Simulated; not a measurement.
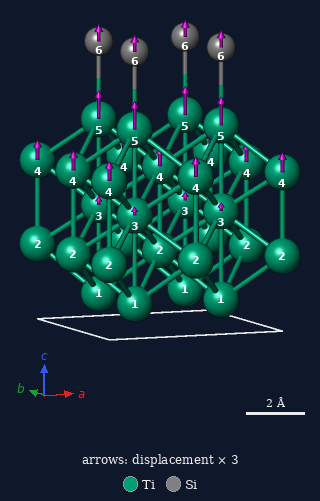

This is a constrained relaxation of a slab of composition Ti5Si (cut from the Im-3m phase). The starting structure is drawn; purple arrows show the displacements, magnified 3 times.

A ball-and-stick model of the 2 × 2 repeat of the cell, outlined in the plane, without the vacuum, seen slightly off an axis.

Case: Si put at a top Ti site. The slab is the (1 0 0) face of Ti with Si on it. 2 atoms are held fixed.

These are results of an electronic-structure code, DFT r2SCAN, scalar-relativistic, plane waves, PAW, not measurements. (plane-wave cutoff 500 eV; k-point mesh 9 × 9 × 1; occupations gaussian; smearing width 0.1 eV; no spin polarisation; dipole correction; atoms relaxed in a fixed cell; force threshold 0.03 eV/Å; at most 70 steps)

Question: What did the optimiser do to the structure, and how much energy did it gain?

Answer: The largest move is that of Ti5, 0.34 Å along the normal (+c). By element the largest moves are Ti 0.34 Å, Si 0.20 Å. The cell doesn't change. Among the contacts that change: Ti2–Ti4 2.928 → 3.166 Å, Ti3–Ti5 2.998 → 3.235 Å, Ti5–Si6 2.720 → 2.580 Å, Ti1–Ti3 3.094 → 3.198 Å. Bond angles that change, for instance: Ti4–Ti5–Ti4 112.4° → 109.0°. The energy falls by 82.1 meV per cell of the calculation in 5 accepted moves (6 points after the start). Largest force component left free by the constraints: 0.97 eV/Å at the start, 0.014 eV/Å at the end. The line search rejected the trial step at point 4 of the run, counted from 0.

Limits of the set-up: the periodic images lie only 3.3 Å apart, so the values are limited by the cell's size.

The r2SCAN relaxation behind this (6 atoms in its input) took 2.9 min of wall time on 2 threads of Arm Neoverse V1, with a peak memory of 0.92 GiB. Command: `dft run input.yaml --threads 2 --pin off --max-ram 5120MiB --backend cpu --events-out ev --progress --plain --runs-dir out`. The host was shared, so the time is rough. The program was a development build.
